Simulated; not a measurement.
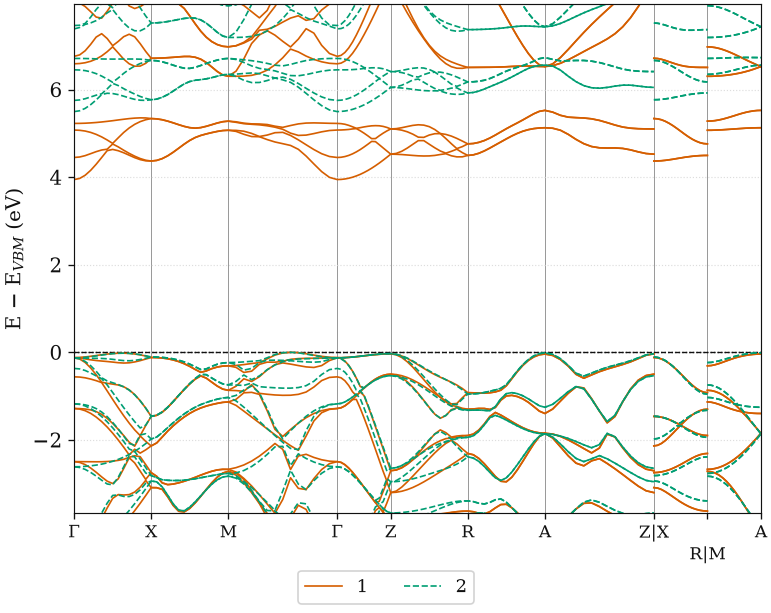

Band structures of ZrO₂, space group P4_2/nmc (No. 137), 6 atoms in the cell (a = 3.596 Å, c = 5.177 Å (tetragonal axes)), by two methods on the same cell. Each is counted from its own valence-band top.

Which curve is which? The methods: r2SCAN+U (4 eV), PBEsol.

1 is PBEsol; 2 is r2SCAN+U (4 eV). PBEsol gives a gap of 3.95 eV along the path and r2SCAN+U (4 eV) gives a gap of 5.50 eV along the path.

Settings. PBEsol: built-in PAW, no spin polarisation, no spin-orbit coupling, 7×7×5 k mesh, 420 eV cutoff, Fermi-Dirac smearing of 0.05 eV. r2SCAN+U (4 eV): Zr d U = 4 eV, built-in PAW, no spin polarisation, no spin-orbit coupling, 7×7×5 k mesh, 500 eV cutoff, Fermi-Dirac smearing of 0.05 eV.

The cell is at 7 GPa in r2SCAN+U (4 eV) and −2 GPa in PBEsol. The PAW data sets were made with another functional. The usual form of ZrO2 is monoclinic. LDA, GGA and most meta-GGA functionals understate gaps.

Wall-clock times with 6 atoms in the input: PBEsol band structure, 1.8 s on 2 threads of AMD EPYC 9R45 (Zen 5); r2SCAN+U band structure, 19 s on 2 threads of Arm Neoverse V2. This isn't a like-for-like benchmark. The hosts were shared, and the program was a development build.
